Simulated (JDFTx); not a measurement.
## Energy of KBr along an even scaling of the cell

System: KBr (Fm-3m, 2 atoms in the cell).
Method: Kohn-Sham DFT of a periodic cell, LDA, PseudoDojo-SR-LDA-0.4.1-standard, no spin polarisation (JDFTx 1.7.0 (patched build)).

The 7 runs differ only in the geometry, by an even scaling of the cell at fixed fractional positions. The structure derives from an entry of the Crystallography Open Database.

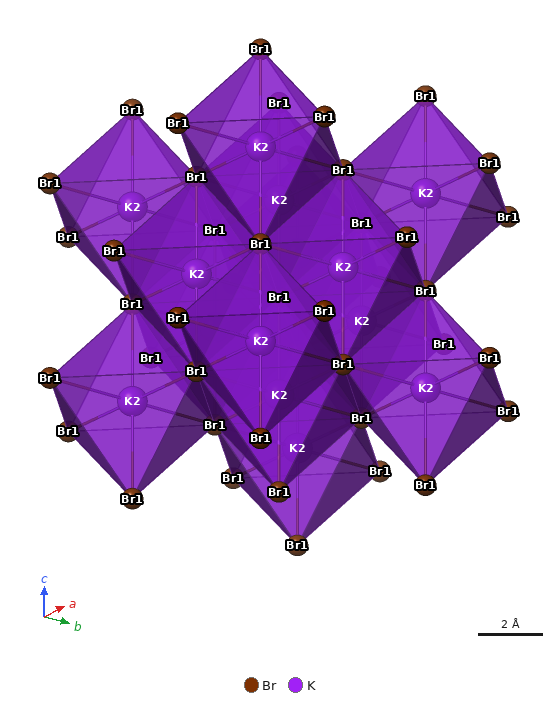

Figure 1. The structure of run 4 (polyhedral view of the cell 4 times as large as that of the calculation, set on its symmetry axes, seen at an oblique angle; polyhedra are completed across the faces of the cell; atoms are numbered from 1 in the order of the input). An atom can appear more than once, as a periodic image.

**Input of run 4**
```
lattice Face-Centered Cubic 12.4721924225
coords-type Lattice
ion Br     0.5000000000     0.5000000000     0.5000000000 1
ion K      0.0000000000     0.0000000000     0.0000000000 1

ion-species pseudo/Br.upf
ion-species pseudo/K.upf
elec-cutoff 36 288
elec-ex-corr lda-PW
kpoint-folding 7 7 7
elec-smearing Fermi 0.0018374661
elec-n-bands 14
electronic-SCF nIterations 100 energyDiffThreshold 1e-09
electronic-minimize nIterations 30 energyDiffThreshold 1e-7
forces-output-coords Cartesian

dump-name run.$VAR
dump End Ecomponents EigStats BandEigs Kpoints Forces Stress
```

Command:
```bash
jdftx -c 1 -i KBr.in -o KBr.out
```

Lattice vectors (Å) and fractional positions of run 4:
```
   0.000000    3.300000    3.300000
   3.300000    0.000000    3.300000
   3.300000    3.300000    0.000000
Br  0.500000  0.500000  0.500000
K   0.000000  0.000000  0.000000
```

Run 3 has the same physical settings and fractional positions; its lattice vectors (Å) are:
```
   0.000000    3.277852    3.277852
   3.277852    0.000000    3.277852
   3.277852    3.277852    0.000000
```

**Results, with one run withheld**

| run | volume per atom (Å³) | free energy per atom, from the lowest run given (meV) | pressure (GPa) | gap on the mesh (eV) |
| --- | --- | --- | --- | --- |
| 1 | 33.781 | 0.00 | −0.81 | 4.20 |
| 2 | 34.500 | 4.36 | −1.13 | 4.14 |
| 3 | 35.218 | ? | ? | ? |
| 4 | 35.937 | 16.96 | −1.66 | 4.03 |
| 5 | 36.656 | 24.87 | −1.88 | 3.98 |
| 6 | 37.374 | 33.68 | −2.06 | 3.93 |
| 7 | 38.093 | 43.26 | −2.22 | 3.89 |

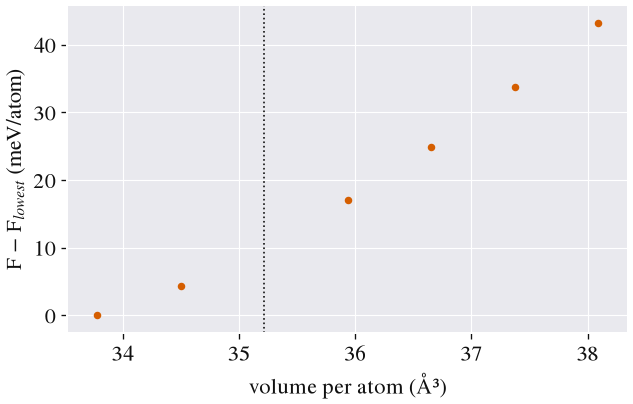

Figure 2. Free energy per atom of the runs given; the dotted line marks run 3.

Fit the runs given and predict run 3.

A cubic polynomial in V^(−2/3) (the Birch–Murnaghan form), fitted to the 6 runs given, misses them by at most 0.01 meV per atom. With x = V^(−2/3) − 0.09172 Å⁻², it reads F = 17.613 − 6156.7 x + 4.2368e+05 x² + 2.5955e+06 x³ (meV per atom). At run 3 it gives 10.07 meV per atom, and the run itself gives 10.07. The slope of the fit gives a pressure −dF/dV of −1.41 GPa there, and the run prints −1.42 GPa. The fit has no minimum inside this range. The gap on the mesh goes, without turning, from 4.20 eV in run 1 to 3.89 eV in run 7; run 3 has 4.08 eV. These are gaps of this functional on this mesh, which can miss the band edges; they aren't the measured gap.

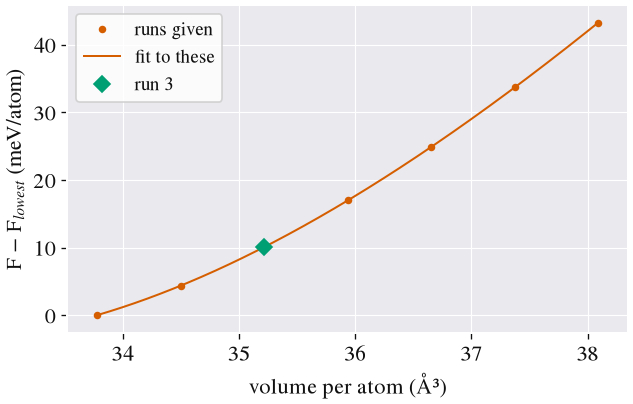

Figure 3. The fit and the withheld run.

**Some lines of the output (run 3)**
```
[...]
unit cell volume = 475.329
     Etot =      -42.1989484319751256
        F =      -42.1989484319751256
	HOMO-LUMO gap: +0.150084
	Optical gap  : +0.150084 at state 0 ( [ +0.000000 +0.000000 +0.000000 ] spin 0 )
```

Notes on the run: WARNING: large normalization error in atomic orbital 2s (integral: 0.983987).

Timing: 7 timed runs behind this (LDA equation of state; inputs of 2 atoms) needed 44 to 68 s of wall time each (median 48 s), on one thread of Intel Xeon 6975P-C (Granite Rapids). The hosts were shared with other jobs.
